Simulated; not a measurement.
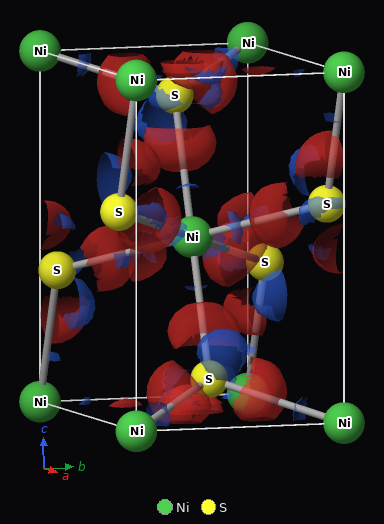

*NiS₂. Density of the crystal less the sum of free-atom densities: red surfaces at +0.06 and blue ones at −0.06 e/Å³, in the conventional cell of the magnetic structure seen slightly off an axis (the regions close to the nuclei are left out). Cores are masked to 0.8 Å (Ni) and 0.7 Å (S).*

Space group Pnnm; spin-polarised. Net moment 0.0 μB in the 6-atom cell of the calculation; other magnetic orders weren't tried. r2SCAN tends to overestimate the moments of metals. The cell comes from a database of computed structures, not from a measurement.

Computed with DFT r2SCAN, scalar-relativistic, plane waves, PAW.

Core electrons are frozen (PAW), so the fields are smoothed inside the atomic spheres.

Question: Describe the bonding charge.

Answer: S–S (2.08 Å): Δρ is +0.18 e/Å³ at the midpoint, where it peaks: a build-up of bond charge.
Ni–S (2.37 Å): Δρ is +0.09 e/Å³ at the midpoint.
Over the whole cell, outside the masked cores, the largest gain, 0.18 e/Å³, lies 1.0 Å from a sulfur nucleus, and the largest loss lies at the edge of the masked core of S.
The rearranged charge, half the integral of |Δρ|, is about 0.26 e an atom.
Bader charges: Ni +0.81 and S −0.41 e.

Timing: the run behind this (6 atoms in its input) needed 2.2 min on 2 threads of Arm Neoverse V1, with a peak memory of 1 GiB. Command: `dft run input.yaml --threads 2 --pin off --max-ram 4096MiB --backend cpu --events-out ev --progress --plain --runs-dir out`. The host was shared with other jobs. The program was a development build.
